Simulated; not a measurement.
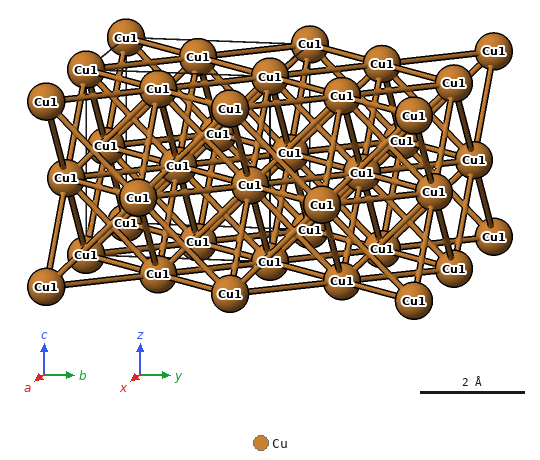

A scan of solid Cu (Fm-3m): the cell is strained equally along x and y and separately along z, with the atoms kept at their fractional coordinates. x, y and z are the Cartesian axes of the input. The picture shows the reference cell. The picture is a ball-and-stick view of the conventional cell (4 times the calculation's cell), repeated 2 × 2 × 1 with one cell outlined, seen slightly off an axis. Lengths and directions refer to the drawn axes.

Computed with DFT PBE, scalar-relativistic, plane waves, PAW. Set-up: plane-wave cutoff 420 eV; k-point mesh 28 × 28 × 28; occupations gaussian; smearing width 0.15 eV; no spin polarisation. Energies (free energies at the smearing named) are counted from the relaxed crystal.

```
CELL_PARAMETERS angstrom
0.00000 1.81487 1.81487
1.81487 0.00000 1.81487
1.81487 1.81487 0.00000
ATOMIC_POSITIONS crystal
Cu 0.00000 0.00000 0.00000
```

### What energies does the calculation give on a grid with rows −0.050, −0.025, 0.000, 0.025, 0.050 and columns −0.050, −0.025, 0.000, 0.025, 0.050 (strain along x and y; strain along z)?

Rows: strain along x and y; columns: strain along z; values in meV/atom.

```csv
,−0.050,−0.025,0.000,0.025,0.050
−0.050,145.4,99.1,66.5,45.9,35.9
−0.025,61.5,32.6,15.2,7.9,9.5
0.000,18.1,4.3,0.0,4.1,15.6
0.025,6.6,6.0,13.1,26.9,46.8
0.050,20.2,31.1,48.0,70.3,97.4
```

In pairs of (strain along x and y; strain along z): the lowest computed point lies at (0.000, 0.000) (0.0 meV/atom), the highest at (−0.050, −0.050) (145.4 meV/atom). The valley is tilted: raising the in-plane strain is made harder by raising the strain along z. Over the ranges scanned the energy rises more along the first axis, the in-plane strain. The pressure runs from −14.3 GPa at (0.050, 0.050) to 31.9 GPa at (−0.050, −0.050).

As a map, interpolated between the computed points (dots):

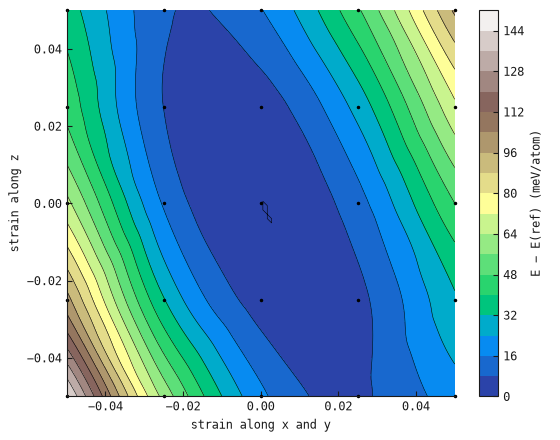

Time and hardware: 24 of the runs behind this (PBE single point) took 2.5 to 20 s of wall time each (median 7.2 s), on 1 to 2 threads of Arm Neoverse V2 or Intel Xeon at 2.5 GHz (Skylake/Cascade Lake). Launch command of the longest: `dft run input.yaml --threads 1 --pin off --max-ram 2560MiB --backend cpu --events-out ev --progress --plain --runs-dir out`. The hosts were shared, and the program was a development build.
